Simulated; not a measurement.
# Two runs on SiO$_{2}$

System: SiO$_{2}$ (P4₂/mnm, 6 atoms in the cell).
Method of run A: DFT with LDA, PAW plane waves, no spin polarisation.

The structure derives from an entry of the Crystallography Open Database. Text and figures count atoms from 1; the logs count them from 0 in places.

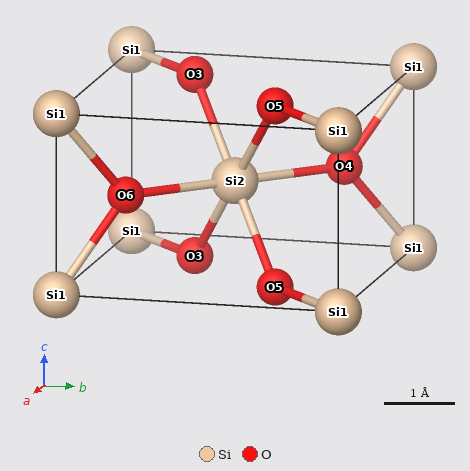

Fig. 1: The starting structure (ball-and-stick view of the cell of the calculation, seen slightly off an axis; atoms are numbered from 1 in the order of the input). Near neighbours in the crystal (not all of them lie inside the picture): Si has 6 O at 1.76 to 1.81 Å; O has 3 Si at 1.76 to 1.81 Å.

### The input, run A
```yaml
crystal:
  lattice:
    - [4.18928835, 0.0, 0.0]
    - [0.0, 4.18928835, 0.0]
    - [0.0, 0.0, 2.67017724]
  atoms:
    - { symbol: Si, position: [0.0, 0.0, 0.0] }
    - { symbol: Si, position: [0.5, 0.5, 0.5] }
    - { symbol: O, position: [0.3059, 0.3059, 0.0] }
    - { symbol: O, position: [0.1941, 0.8059, 0.5] }
    - { symbol: O, position: [0.6941, 0.6941, 0.0] }
    - { symbol: O, position: [0.8059, 0.1941, 0.5] }
  symmetry: { tolerance: 0.0003 }
kpoints:
  mp_grid: { grid: [4, 4, 7], shift: [0, 0, 0] }
magnetization:
  spin_polarized: false
scf:
  occupations: { method: fermi_dirac }
hamiltonian:
  pseudopotentials: { kind: paw }
  xc: lda
basis:
  ecutwfc: 420
output:
  forces: true
  stress: true
  eigenvalues: true
  write_density: true
  write_potential: true
  elf: true
  volumetric_format: npy
relax:
  max_steps: 40
  cell: {}
```

Launched with:
```bash
dft run input.yaml --threads 1 --pin off --max-ram 2560MiB --backend cpu --events-out ev --progress --plain --runs-dir out
```

Hardware: 1 thread of AMD EPYC (Zen 3), 64 GiB of memory available, shared host.

### Output, shortened to warnings, some set-up lines, iterations and results (run A)
```
Basis set: ecut = 420 eV, 917 PW (Γ)
Symmetry: 16 space group operations
k-points: 24 of 112
Initial density: superposition of atomic densities (neutral atoms: chi_scale 0, normalization atom), corrected by the library's trained network
[...]
SCF iter   1: F=—  HF=-3445.433026 eV  |F-HF|=—  |Δ(HF+E_count)|=         —  Δρ=1.51e-2  dr2=8.45e-2  ethr=1.77e-3  ⟨swp⟩=5.7  Hψ=2843  notcnv=0
SCF iter   2: F=—  HF=-3445.408581 eV  |F-HF|=—  |Δ(HF+E_count)|=   2.44e-2  Δρ=5.94e-3  dr2=6.43e-3  ethr=2.64e-4  ⟨swp⟩=2.3  Hψ=1109  notcnv=0  defer=39
SCF iter   3: F=—  HF=-3445.406187 eV  |F-HF|=—  |Δ(HF+E_count)|=   2.39e-3  Δρ=1.90e-3  dr2=5.31e-4  ethr=2.01e-5  ⟨swp⟩=2.0  Hψ=780  notcnv=0  defer=39
SCF iter   4: F=—  HF=-3445.405971 eV  |F-HF|=—  |Δ(HF+E_count)|=   2.16e-4  Δρ=1.42e-4  dr2=3.23e-6  ethr=1.66e-6  ⟨swp⟩=1.0  Hψ=488  notcnv=0  defer=39
SCF iter   5: F=—  HF=-3445.405967 eV  |F-HF|=—  |Δ(HF+E_count)|=   4.76e-6  Δρ=1.84e-5  dr2=5.13e-8  ethr=1.01e-8  ⟨swp⟩=2.3  Hψ=829  notcnv=0  defer=39
[... 38 lines ...]
SCF iter   3: F=—  HF=-3445.423582 eV  |F-HF|=—  |Δ(HF+E_count)|=   1.42e-8  Δρ=8.06e-7  dr2=1.01e-10  ethr=1.16e-10  ⟨swp⟩=2.0  Hψ=911  notcnv=0
SCF iter   4: F=—  HF=-3445.423582 eV  |F-HF|=—  |Δ(HF+E_count)|=  1.68e-11  Δρ=4.80e-7  dr2=7.13e-11  ethr=1.00e-12  ⟨swp⟩=7.6  Hψ=2818  notcnv=0
SCF iter   5: F=-3445.423582 eV  HF=-3445.423582 eV  |F-HF|=0.00e0  |Δ(HF+E_count)|=  2.82e-11  Δρ=5.15e-8  dr2=3.90e-13  ethr=1.00e-12  ⟨swp⟩=6.0  Hψ=2325  notcnv=0
SCF 7 converged in 5 iterations: F = -3445.423582 eV  dr2 = 3.90e-13
relax step   7: F+E_penalty+E_count = -3445.42358168 eV  Δ(F+E_penalty+E_count) = +3.440e-4 eV  max|allowed force component| = 2.124e-4 eV/Å  Δτ_max = 0.0000 Å  P = -0.011 …
basis re-selected at this cell: Δ(F+E_penalty+E_count) = +3.440e-4 eV, ΔP = -0.004 GPa vs the last step (what re-selecting the basis moved, of the pressure what is left beyond the Pulay correction that the steps carried, after the strain that the cell walked since its last selection, with what the …
SCF converged after 5 iterations
Free energy (F): -3445.423582 eV
Harris-Foulkes:  -3445.423582 eV  (|F-HF|=0.00e0)
Internal energy: -3445.423582 eV  (E = F + TS)
E sigma→0 (E₀):  -3445.423582 eV
Fermi energy:    13.430260 eV
--- Per-component energies (eV) ---
  E_band       = 62.868909
  E_kinetic    = 812.643460
  E_local      = -1209.590387  (includes V_loc(G=0)·N_el)
  E_nonlocal   = 246.860878
  E_hartree    = 424.432390
  E_xc         = -407.026326
  E_vxc        = -477.424749  (∫ρ·V_xc dr)
  E_paw        = -1565.420694  (= ΣΔE_a)
  E_vpaw       = -158.495349  (= ΣTr[D̂ρ^β])
  E_aug_tail   = 0.010284  (compensation charges beyond the density's cutoff)
  E_ewald      = -1747.889533
  E_core_change = 0.556347  (= ΣΔE_core)
  E_smearing   = -0.000000  (= −TS)
  E_closure    = 0.000000  (closes the sum)
  Σ components = -3445.423582   (vs F -3445.423582, Δ=0.00e0)
--- Forces (eV/Å), atoms counted from 1 ---
  atom   1  Si    -0.00000000     0.00000000     0.00000000
  atom   2  Si     0.00000000    -0.00000000     0.00000000
  atom   3  O      0.00021242     0.00021242     0.00000000
  atom   4  O     -0.00021242     0.00021242     0.00000000
  atom   5  O     -0.00021242    -0.00021242     0.00000000
  atom   6  O      0.00021242    -0.00021242     0.00000000
  max |Σ_I F_I| component: 8.67e-19 eV/Å
--- Stress (GPa, compression-positive) ---
       -0.010688       0.000000       0.000000
        0.000000      -0.010688       0.000000
        0.000000       0.000000      -0.013018
  P = ⅓ Tr σ = -0.0115 GPa (-0.115 kbar)
--- Relaxed structure (5 steps of the walk, 5 accepted, 2 SCFs on fresh bases) ---
  F+E_penalty+E_count = -3445.42358168 eV   max|allowed force component| = 2.124e-4 eV/Å   (the final SCF, on the basis selected at the relaxed cell)
  cell:  # Å, volume = 45.9458 Å³
    - [4.154935519753491, -1.0839824733011331e-34, 0.0]
    - [-2.202932123160367e-34, 4.154935519753491, 0.0]
    - [0.0, 0.0, 2.6614450268178405]
  atoms:
[...]
```

For run B the input was changed thus:
```diff
+  max_iter: 5
-  write_density: true
-  write_potential: true
-  elf: true
-  volumetric_format: npy
```

How does run B compare with run A?

Both reach the same energy, so the change doesn't alter the result. The SCF takes 33 iterations over all geometry steps against 34.

### Output, shortened to warnings, some set-up lines, iterations and results (run B)
```
Basis set: ecut = 420 eV, 917 PW (Γ)
Symmetry: 16 space group operations
k-points: 24 of 112
Initial density: superposition of atomic densities (neutral atoms: chi_scale 0, normalization atom), corrected by the library's trained network
[...]
SCF iter   1: F=—  HF=-3445.433026 eV  |F-HF|=—  |Δ(HF+E_count)|=         —  Δρ=1.51e-2  dr2=8.45e-2  ethr=1.77e-3  ⟨swp⟩=5.7  Hψ=2843  notcnv=0
SCF iter   2: F=—  HF=-3445.408581 eV  |F-HF|=—  |Δ(HF+E_count)|=   2.44e-2  Δρ=5.94e-3  dr2=6.43e-3  ethr=2.64e-4  ⟨swp⟩=2.3  Hψ=1109  notcnv=0  defer=39
SCF iter   3: F=—  HF=-3445.406189 eV  |F-HF|=—  |Δ(HF+E_count)|=   2.39e-3  Δρ=1.90e-3  dr2=5.37e-4  ethr=2.01e-5  ⟨swp⟩=5.5  Hψ=3317  notcnv=0
SCF iter   4: F=—  HF=-3445.405968 eV  |F-HF|=—  |Δ(HF+E_count)|=   2.21e-4  Δρ=1.34e-4  dr2=2.78e-6  ethr=1.68e-6  ⟨swp⟩=3.0  Hψ=2376  notcnv=0
SCF iter   5: F=-3445.405967 eV  HF=-3445.405967 eV  |F-HF|=1.50e-8  |Δ(HF+E_count)|=   1.08e-6  Δρ=1.23e-5  dr2=3.25e-8  ethr=3.13e-10  ⟨swp⟩=6.0  Hψ=2512  notcnv=0
[... 37 lines ...]
SCF iter   3: F=—  HF=-3445.423582 eV  |F-HF|=—  |Δ(HF+E_count)|=   1.41e-8  Δρ=8.23e-7  dr2=1.06e-10  ethr=1.16e-10  ⟨swp⟩=2.5  Hψ=1908  notcnv=0
SCF iter   4: F=—  HF=-3445.423582 eV  |F-HF|=—  |Δ(HF+E_count)|=  1.05e-11  Δρ=5.08e-7  dr2=7.99e-11  ethr=1.00e-12  ⟨swp⟩=5.0  Hψ=1950  notcnv=0
SCF iter   5: F=-3445.423582 eV  HF=-3445.423582 eV  |F-HF|=0.00e0  |Δ(HF+E_count)|=  2.64e-11  Δρ=5.21e-8  dr2=3.88e-13  ethr=1.00e-12  ⟨swp⟩=3.0  Hψ=2039  notcnv=0
SCF 7 converged in 5 iterations: F = -3445.423582 eV  dr2 = 3.88e-13
relax step   7: F+E_penalty+E_count = -3445.42358168 eV  Δ(F+E_penalty+E_count) = +3.440e-4 eV  max|allowed force component| = 2.148e-4 eV/Å  Δτ_max = 0.0000 Å  P = -0.011 …
basis re-selected at this cell: Δ(F+E_penalty+E_count) = +3.440e-4 eV, ΔP = -0.004 GPa vs the last step (what re-selecting the basis moved, of the pressure what is left beyond the Pulay correction that the steps carried, after the strain that the cell walked since its last selection, with what the …
SCF converged after 5 iterations
Free energy (F): -3445.423582 eV
Harris-Foulkes:  -3445.423582 eV  (|F-HF|=0.00e0)
Internal energy: -3445.423582 eV  (E = F + TS)
E sigma→0 (E₀):  -3445.423582 eV
Fermi energy:    13.430260 eV
--- Per-component energies (eV) ---
  E_band       = 62.868920
  E_kinetic    = 812.643456
  E_local      = -1209.590337  (includes V_loc(G=0)·N_el)
  E_nonlocal   = 246.860877
  E_hartree    = 424.432372
  E_xc         = -407.026325
  E_vxc        = -477.424748  (∫ρ·V_xc dr)
  E_paw        = -1565.420694  (= ΣΔE_a)
  E_vpaw       = -158.495348  (= ΣTr[D̂ρ^β])
  E_aug_tail   = 0.010284  (compensation charges beyond the density's cutoff)
  E_ewald      = -1747.889563
  E_core_change = 0.556347  (= ΣΔE_core)
  E_smearing   = -0.000000  (= −TS)
  E_closure    = 0.000000  (closes the sum)
  Σ components = -3445.423582   (vs F -3445.423582, Δ=0.00e0)
--- Forces (eV/Å), atoms counted from 1 ---
  atom   1  Si     0.00000000    -0.00000000     0.00000000
  atom   2  Si     0.00000000    -0.00000000     0.00000000
  atom   3  O      0.00021480     0.00021480     0.00000000
  atom   4  O     -0.00021480     0.00021480     0.00000000
  atom   5  O     -0.00021480    -0.00021480     0.00000000
  atom   6  O      0.00021480    -0.00021480     0.00000000
  max |Σ_I F_I| component: 4.34e-19 eV/Å
--- Stress (GPa, compression-positive) ---
       -0.010691       0.000000       0.000000
        0.000000      -0.010691       0.000000
        0.000000       0.000000      -0.013042
  P = ⅓ Tr σ = -0.0115 GPa (-0.115 kbar)
--- Relaxed structure (5 steps of the walk, 5 accepted, 2 SCFs on fresh bases) ---
  F+E_penalty+E_count = -3445.42358168 eV   max|allowed force component| = 2.148e-4 eV/Å   (the final SCF, on the basis selected at the relaxed cell)
  cell:  # Å, volume = 45.9458 Å³
    - [4.154935405304193, 2.3428008293927712e-34, 0.0]
    - [6.818599428829707e-34, 4.154935405304193, 0.0]
    - [0.0, 0.0, 2.6614451439160813]
  atoms:
[...]
```

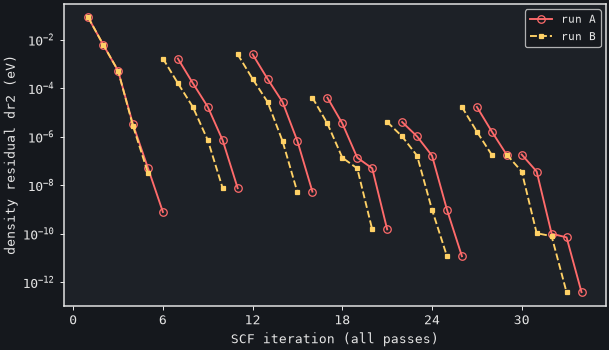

Fig. 2: Convergence of the two runs: density residual dr2 against the SCF iteration. A break in a curve parts two SCF passes. Run A takes 34 iterations in all, and run B takes 33.

### The two runs side by side

| quantity | run A | run B |
| --- | --- | --- |
| outcome | converged | converged |
| free energy per atom (eV) | −574.2373 | −574.2373 |
| gap on the mesh (eV) | 5.81 | 5.81 |
| pressure (GPa) | −0.01 | −0.01 |
| largest force (eV/Å) | 0.000 | 0.000 |
| SCF iterations | 34 | 33 |
| irreducible k-points | 24 | 24 |
| wall time (shared host) | 9.5 s | 10 s |

For run B: This input holds a deliberate fault: too few SCF iterations. It hardly changed the energy here: the run converged to that of the sound run within 1 meV per atom.
